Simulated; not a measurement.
Cell and atoms:

```
Ge Sb Te
1.0
     4.24329    0.00000    0.00000
    -2.12164    3.67480    0.00000
     0.00000    0.00000   17.32353
Ge Sb Te
2 2 5
Direct
  0.33333 0.66667 0.90101
  0.66667 0.33333 0.09899
  0.00000 0.00000 0.68818
  0.00000 0.00000 0.31182
  0.00000 0.00000 0.00000
  0.66667 0.33333 0.80529
  0.33333 0.66667 0.19471
  0.33333 0.66667 0.59000
  0.66667 0.33333 0.41000
```

Interpret the file: composition, symmetry and coordination.

The solid is Ge₂Sb₂Te₅. The symmetry is that of P-3m1 (No. 164), on a primitive hexagonal lattice. In the cell are 2 Ge, 2 Sb, 5 Te, which makes 1 formula unit. Each Ge is bonded to six Te in an octahedral arrangement at 2.96 to 2.99 Å. The Sb atoms are each bonded to six Te in a distorted octahedral arrangement at 2.98 to 3.18 Å. Te takes three kinds of site: 1a with six Ge in an octahedral arrangement at 2.99 Å; 2d with three Ge and three Sb in a distorted octahedral arrangement (2.96 Å to Ge, 3.18 Å to Sb); 2d with three Sb in a trigonal pyramidal arrangement at 2.98 Å. The contacts within bonding distance build Ge2Sb2Te5 layers parallel to (001).

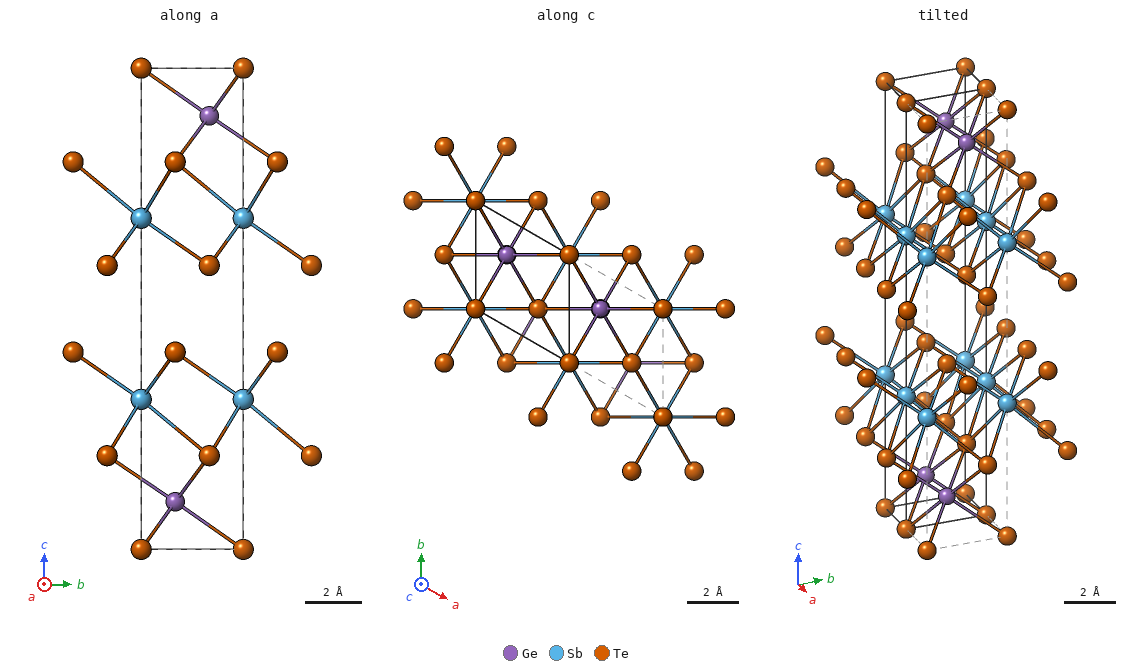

The crystal in a ball-and-stick representation, seen along the a axis, along the c axis and slightly off an axis. 2×1×1 cells are drawn; the solid outline is the conventional unit cell. A few atoms beyond the faces are included.

It goes back to a structure listed in the Materials Project. Earlier steps of the study, as a rule a relaxation of our own, may have changed the cell and positions, so they can lie some per cent off the listed ones. The program was used for an electronic-structure calculation on it.

The r2SCAN+rVV10 single point behind this (9 atoms in its input) took 40 s (wall time) on 4 threads of Arm Neoverse V1, with a peak memory of 2 GiB. The command was `dft run input.yaml --threads 4 --pin off --max-ram 4608MiB --backend cpu --events-out ev --progress --plain --runs-dir out`. The host was shared, so the time is rough. The program was a development build.
